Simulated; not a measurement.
Input of the run:

```
crystal:
  lattice:
    - [4.349752, 0.0, 0.0]
    - [0.0, 4.349752, 0.0]
    - [0.0, 0.0, 8.408923]
  atoms:
    - { symbol: Sr, position: [0.0, 0.5, 0.2] }
    - { symbol: Sr, position: [0.5, 0.0, 0.8] }
    - { symbol: H, position: [0.0, 0.0, 0.0] }
    - { symbol: H, position: [0.5, 0.5, 0.0] }
    - { symbol: I, position: [0.0, 0.5, 0.7] }
    - { symbol: I, position: [0.5, 0.0, 0.3] }
  symmetry: { tolerance: 0.0003 }
kpoints:
  mp_grid: { grid: [6, 6, 3], shift: [0, 0, 0] }
  band_path:
    path:
      - [0.0, 0.0, 0.0]
      - [0.0, 0.5, 0.0]
      - [0.5, 0.5, 0.0]
      - [0.0, 0.0, 0.0]
      - [0.0, 0.0, 0.5]
      - [0.0, 0.5, 0.5]
      - [0.5, 0.5, 0.5]
      - [0.0, 0.0, 0.5]
      - [0.0, 0.5, 0.0]
      - [0.0, 0.5, 0.5]
      - [0.5, 0.5, 0.0]
    npoints: 6
magnetization:
  spin_polarized: false
scf:
  occupations: { method: fermi_dirac }
  lower_state_search: "off"
  max_iter: 200
hamiltonian:
  pseudopotentials: { kind: paw }
  xc: pbe
basis:
  ecutwfc: 420
  fft_grid_basis: typed
output:
  forces: true
  stress: true
  eigenvalues: true
  bader: true
  populations: true
  elf: true
  write_potential: true
  volumetric_format: npy
  dos:
    e_range: [-12, 8]
    de: 0.05
    projected: { site_lists: { H: [H], I: [I], Sr: [Sr] } }
checkpoint:
  read: saved_state
```

What does the calculation give for the electronic structure? The path is Γ–X–M–Γ–Z–R–A–Z–X–R–M.

The bands leave a gap. The gap along this path is 2.17 eV and direct: both edges lie at Z. The top valence level at Z is a single band, not degenerate (spin aside). The top valence band spans 0.9 eV and the lowest conduction band 2.1 eV. The direct gaps are 5.05 eV at A, 4.58 eV at R and 2.17 eV at Z.

The atoms aren't at rest in this cell (largest force 1.8 eV/Å), so the relaxed material can differ. Spin-orbit coupling is left out, which matters for I.

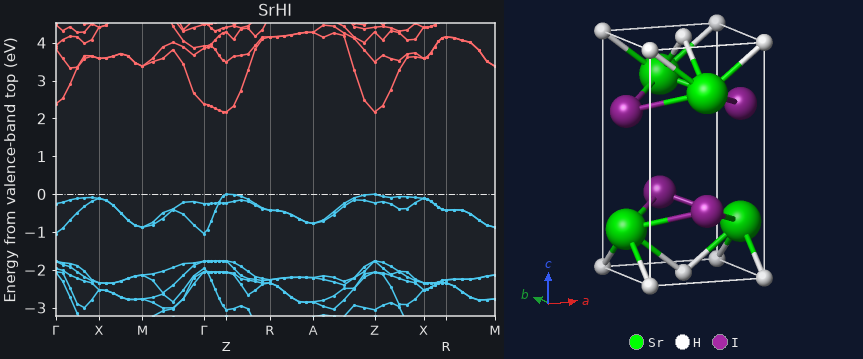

Band structure, beside the structure. Energies are counted from the top of the valence band. The path runs straight from each named point to the next. The path has few k points, so lines between them are rough.

The run behind this (6 atoms in its input) took 37 s (wall time) on one thread (processor not recorded). The program was a development build.
